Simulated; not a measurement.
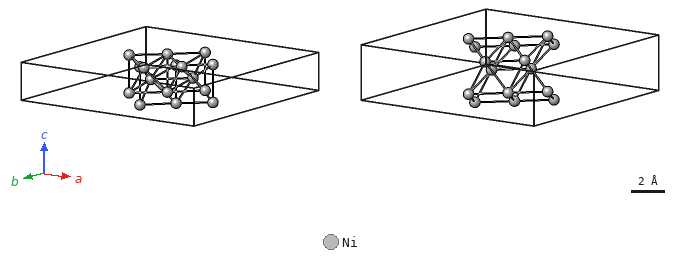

Two geometries of a wire of composition Ni, drawn at one scale. One is the start of a relaxation, the other its converged end. A ball-and-stick model of the cell of the calculation, with the vacuum cut short, seen from a free direction.

All numbers below come from DFT PBE, scalar-relativistic, plane waves, PAW. Settings: plane-wave cutoff 420 eV; k-point mesh 1 × 1 × 15; occupations gaussian; smearing width 0.05 eV; collinear spin; cell relaxed at fixed a, b, alpha, beta, gamma; force threshold 0.02 eV/Å; at most 45 steps.

Question: Which of the two is the end point?

Answer: The left one is the relaxed one. Case: wire along [0 0 1], 10 atoms a period. The largest moves relative to the structure's centre, 0.81 Å, are those of Ni atoms. Along the periodic axis the drawn cell goes c 3.518 → 2.409 Å (−31.5 %). Near-neighbour distances that change, for instance: Ni–Ni 2.488 → 3.641 Å, Ni–Ni 3.518 → 2.409 Å, Ni–Ni 2.488 → 3.506 Å, Ni–Ni 2.488 → 3.392 Å. Near contacts open, among them: Ni–Ni (2.49 → 3.39 Å), Ni–Ni (2.49 → 3.50 Å), Ni–Ni (2.49 → 3.51 Å), Ni–Ni (2.49 → 3.64 Å). Bond angles that change, for instance: Ni–Ni–Ni 60.0° → 93.3°, Ni–Ni–Ni 90.0° → 58.6°, Ni–Ni–Ni 120.0° → 88.7°. The energy falls by 3.054 eV per cell of the calculation in 12 accepted moves (15 points after the start). The largest force component goes from 1.3 to 0.0064 eV/Å. The line search rejected the trial steps at points 11, 13 of the run, counted from 0. The SCF was repeated once at an unchanged geometry on a basis and grid sized afresh for the cell, which shifted the energy by 15.5 meV per cell of the calculation at most.

Timing: a run of the PBE cell relaxation behind this (10 atoms in its input) needed 21 min of wall time on 4 threads of Arm Neoverse V2, with a peak memory of 2.3 GiB. Command: `dft run input.yaml --threads 4 --pin off --max-ram 11264MiB --backend cpu --events-out ev --progress --plain --runs-dir out`. The host was shared with other jobs. The program was a development build.
